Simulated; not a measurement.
```
W S
1.0
     1.53798   -2.71122   -0.01734
     3.15800    0.04737    0.04737
     0.06510   -1.73082    6.13598
W S
1 2
Cartesian
  0.0000 0.0000 0.0000
  3.1538 -1.7527 1.5664
  3.1720 -3.5305 4.5720
```

Space group P1; changed on purpose from its base cell (equal xy, yz and zx shear strains of +3 %, PAW files); not relaxed (largest force 0.9 eV/Å); computed pressure about 5 GPa in this cell.

Computed with DFT, PBE, PAW with the program's default frozen-core files, scalar-relativistic.

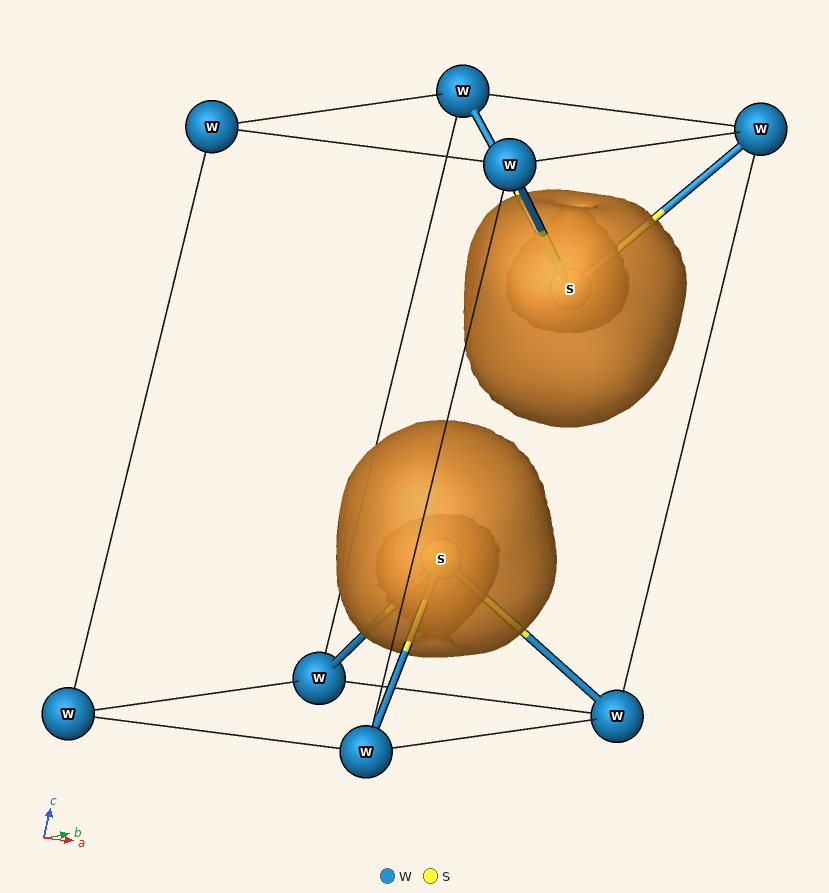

WS2. Isosurface of the ELF at 0.7 (orange), seen at an oblique angle. Only the valence region is drawn (cores and ρ < 0.01 e/Å³ removed). Sticks mark near contacts.

Core electrons are frozen (PAW), and the valence fields are smoothed inside the atomic spheres.

Question: What do the ELF domains correspond to?

Answer: The surface consists of two regions wrapped around S (the valence shell of each), counted in one cell of 3 atoms. Regions shared between cells count once.

Values along the shortest contacts:
W–S (2.36 Å): the ELF peaks at about 0.85 in the valence shell of S, 0.8 Å from its nucleus, and is about 0.50 at the midpoint. W–S (2.41 Å): the ELF peaks at about 0.85 in the valence shell of S, 0.8 Å from its nucleus, and is about 0.50 at the midpoint.

Timing: the run behind this (3 atoms in its input) needed 89 s of wall time on one thread of Intel Xeon Platinum 8488C (Sapphire Rapids), with a peak memory of 1.2 GiB. Launch command: `dft run input.yaml --threads 1 --pin off --max-ram 4096MiB --backend cpu --events-out ev --progress --plain --runs-dir out`. The host was shared, and the program was a development build.
